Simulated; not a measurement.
# CoSi₂: what the fields show

The calculation's input:

```
crystal:
  lattice:
    - [0.0, -2.6799390597, -2.6799390597]
    - [-2.6799390597, 0.0, -2.6799390597]
    - [2.6799390597, 2.6799390597, -5.3598781194]
  atoms:
    - { symbol: Co, position: [-0.0023945614, 0.0024206734, -0.0006274362] }
    - { symbol: Co, position: [0.4976054386, 0.5024206734, 0.4993725638] }
    - { symbol: Si, position: [0.1226054386, 0.1274206734, 0.6243725638] }
    - { symbol: Si, position: [0.6226054386, 0.6274206734, 0.1243725638] }
    - { symbol: Si, position: [0.3726054386, 0.3774206734, 0.8743725638] }
    - { symbol: Si, position: [0.886972807, 0.8628966329, 0.3781371811] }
basis:
  ecutwfc: 420
kpoints:
  mp_grid: { grid: [12, 12, 10] }
hamiltonian:
  xc: pbe
scf:
  occupations: { method: gaussian, width: 0.15 }
output:
  forces: true
  stress: true
  eigenvalues: true
  write_density: true
  write_potential: true
  elf: true
  volumetric_format: npy
relax:
  adjacent_minimum: "off"
  f_tol: 0.01
  max_steps: 80
  cell: { stress_tol: 0.1 }
```

Command:

```sh
dft run input.yaml --threads 2 --pin off --max-ram 5120MiB --backend cpu --events-out ev --progress --plain --runs-dir out
```

The fields are those of the run's last geometry, not of the input's.

Space group Fm-3m; changed on purpose from its base cell (atom 6 moved 0.06 A; relaxed back); computed without spin polarisation.

The calculation used an electronic-structure code, DFT PBE, scalar-relativistic, plane waves, PAW.

In a PAW calculation such maps are meaningful between the atoms, not at the nuclei.

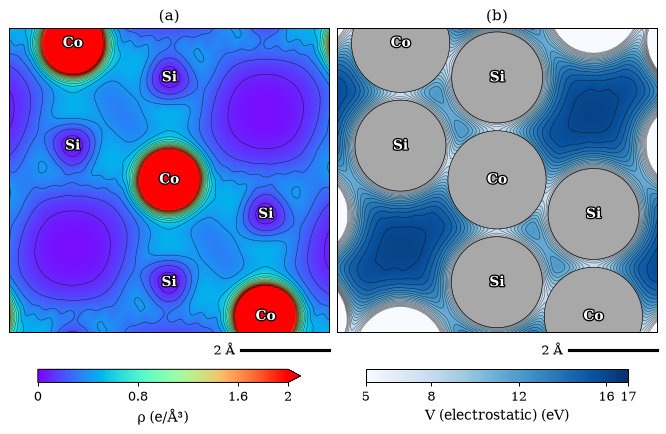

Figure 1. (a) valence electron density; (b) electrostatic potential energy of an electron on the (11̄0) plane of the calculation cell. Grey discs cover the atomic cores in the potential map.

Read the bonding off the picture.

Answer.
- The plane passes through Co and Si nuclei.
- Co–Si (2.32 Å): ρ at the midpoint is about 0.49 e/Å³.
- Between the atoms the lowest density in this plane is 0.03 e/Å³.
- Outside the cores the potential energy rises away from the atoms and is highest about 2.3 Å from the nearest atoms; its zero is arbitrary.

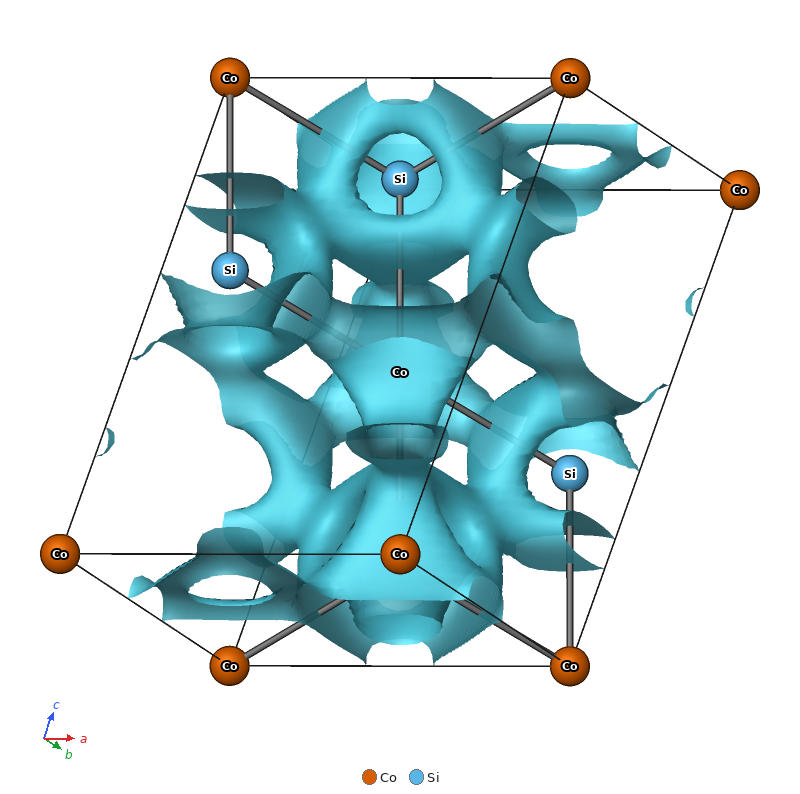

Figure 2. Isosurface of the electron localisation function at 0.6 (cyan), seen at an oblique angle. Only the valence region is drawn (cores and ρ < 0.01 e/Å³ removed). Sticks mark near contacts.

Describe the localisation domains.

Answer. The ELF exceeds this value in one network that runs through the whole crystal, counted in one cell of 6 atoms. Any copies at cell faces, edges or corners count once.


Co–Si (2.32 Å): the ELF peaks at about 0.75 in the valence shell of Si, 0.9 Å from its nucleus, and is about 0.50 at the midpoint.

Does the calculation give a band gap?

Answer. It has no gap at the Fermi level at this level of theory.

Time and hardware: the PBE cell relaxation behind this (6 atoms in its input) took 5.5 min on 2 threads of Intel Xeon Platinum 8259CL (Skylake/Cascade Lake), with a peak memory of 1.6 GiB. The host was shared, so the time is rough. The program was a development build.
